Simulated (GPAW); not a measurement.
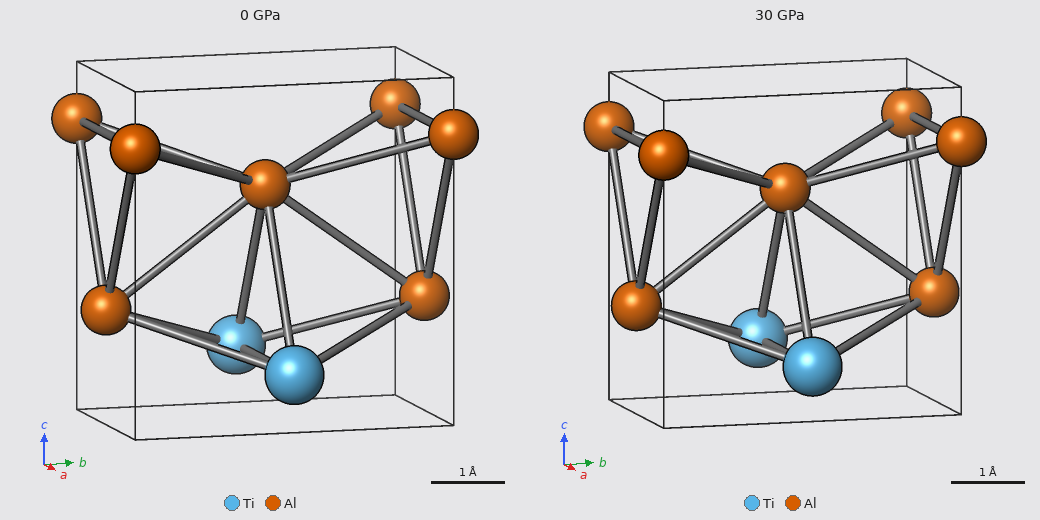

TiAl₃, space group Pmm2 (No. 25), relaxed (cell and atoms) under a series of hydrostatic pressures; the conventional cell is drawn at the lowest and the highest, to one scale (sticks follow a distance rule). The start was a structure listed in the Materials Project. It needn't be the stable form of this composition.

Alike in all runs: GPAW 26.7.0; functional PBEsol; potentials PAW data sets generated in the run's folder for this functional; cutoff 600 eV; k mesh 7 × 4 × 4 on the run's cell of 4 atoms; occupations fermi-dirac, width 0.05 eV; no spin polarisation; no spin-orbit coupling.

```tsv
pressure (GPa)	volume (Å³/atom)	a (Å)	b (Å)	c (Å)
0.1	15.870	2.848	4.583	4.864
2.1	15.583	2.830	4.554	4.836
5.1	?	?	?	?
10.0	14.655	2.773	4.457	4.744
20.0	13.780	2.716	4.363	4.652
30.1	13.086	2.669	4.285	4.577
```

Q: What equation of state do the given rows imply, and what volume does it predict for the missing row?

A: The fit gives V0 = 15.89 Å³/atom, B0 = 106 GPa and B0′ = 4.0, which puts the volume at 5.1 GPa at 15.20 Å³/atom. The run gave volume 15.195 Å³/atom; a 2.806 Å; b 4.514 Å; c 4.798 Å.

Q: Which axis yields most up to 30 GPa?

A: The axes shrink nearly alike: a −6.3 %, b −6.5 %, c −5.9 %, against −17.5 % in volume.

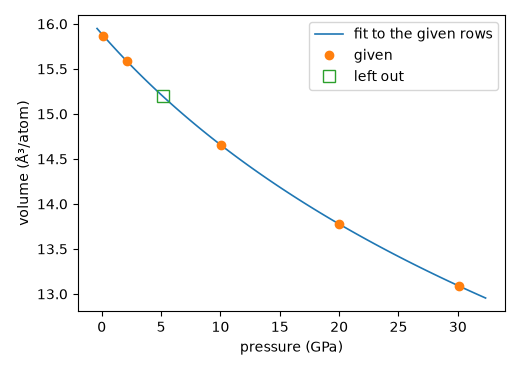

Volume against pressure, with the fit. The structure was kept in its own symmetry, so a change to another phase within this range wouldn't be seen.

Caveat: the grids may change between steps.

Time and hardware: 6 timed runs behind this (PBEsol cell relaxation; inputs of 4 atoms) took 4 to 4.7 min of wall time each (median 4.5 min), on one thread of Arm Neoverse V1. The hosts were shared, so the times are rough.
